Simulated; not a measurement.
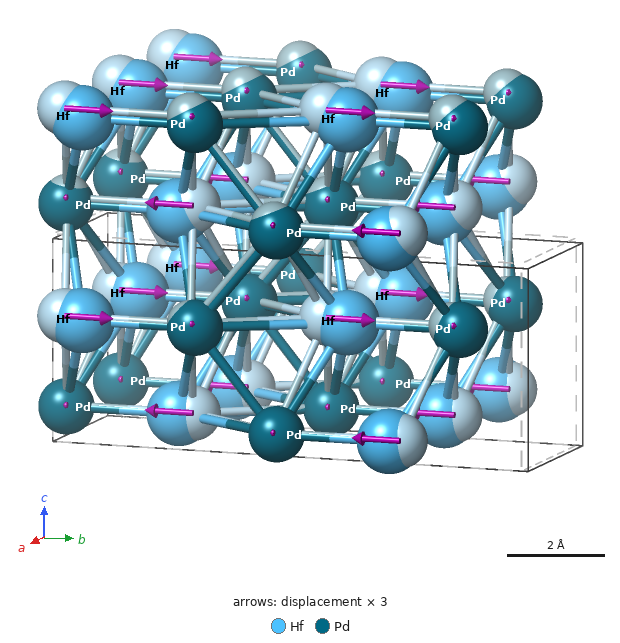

A crystal of HfPd (set up in Cmcm) in its unrelaxed database cell, drawn pale, and a changed version of it, drawn solid. The purple arrows show how the atoms are displaced (without the part that the change of the cell carries along), magnified 3 times. Besides, the cell is strained by +1.4 % along b, −2.3 % along c, none along the third axis (volume −0.9 %). The picture is a ball-and-stick view of the conventional cell (2 times the calculation's cell), repeated 2 × 1 × 2 with one cell outlined, seen slightly off an axis. Lengths and directions refer to the drawn axes.

All numbers below come from an electronic-structure code, DFT PBE, scalar-relativistic, plane waves, PAW. Settings: plane-wave cutoff 420 eV; k-point mesh 14 × 14 × 10; occupations gaussian; smearing width 0.1 eV; no spin polarisation.

Describe the displacements and the computed response.

Answer. Atoms are displaced by up to 0.36 Å (root mean square over those that move 0.25 Å) relative to the cell. No relaxation follows. The energy rises by 235 meV per atom. The pressure goes from 4.1 to 10.0 GPa. The principal stresses (compression positive) are 14.2 GPa along b, 11.4 GPa along c, 4.3 GPa along a. The largest forces, 2.8 eV/Å, act on 2 Hf atoms of the calculation's cell. The forces mostly point back along the displacements (cosine −0.86). It is metallic before and after. Among the bonded contacts that change: Hf–Pd 2.895 → 3.196 Å, Hf–Pd 2.763 → 2.478 Å, Hf–Pd 2.779 → 2.846 Å, Pd–Pd 2.846 → 2.781 Å. The space group stays Cmcm (No. 63).

Cost: of two timed runs behind this (PBE single point; inputs of 4 atoms), the shorter needed 36 s of wall time and the longer 38 s, on one thread (processor not recorded). The program was a development build.
